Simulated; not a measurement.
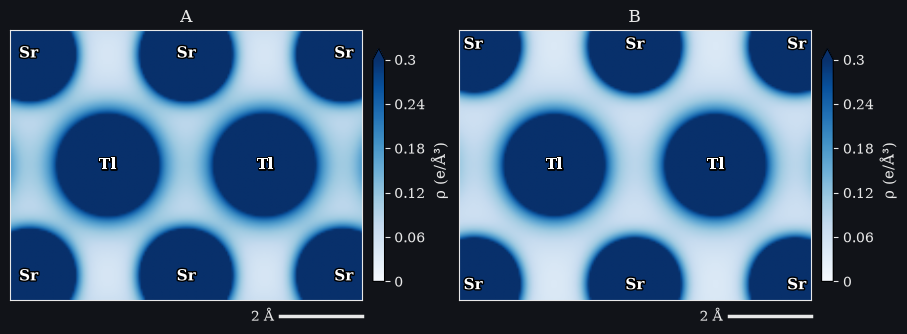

SrTl. The valence charge density (pseudo) of two cells that differ in size and shape, on the (110) plane of each (indices in the axes of the calculation cell), at one length scale and on one colour scale; one has 28.1 and the other 33.6 Å³ an atom.

Computed without spin polarisation.

Theory: DFT PBEsol, scalar-relativistic, plane waves, PAW.

In a PAW calculation such maps are meaningful between the atoms, not at the nuclei.

Which is the denser cell? Describe the effect of the change.

Answer. Panel A is the smaller cell, by 16 % in volume. From the larger cell to the smaller, the shortest Sr–Tl contact goes from 3.52 to 3.32 Å, and the density at its midpoint from 0.09 to 0.13 e/Å³; the pressure goes from −0.9 to 6 GPa.

Of two timed runs behind this (PBEsol single point; inputs of 2 atoms), the shorter took 5.5 s of wall time and the longer 15 s, on one thread of Arm Neoverse V2. The hosts were shared, and the program was a development build.
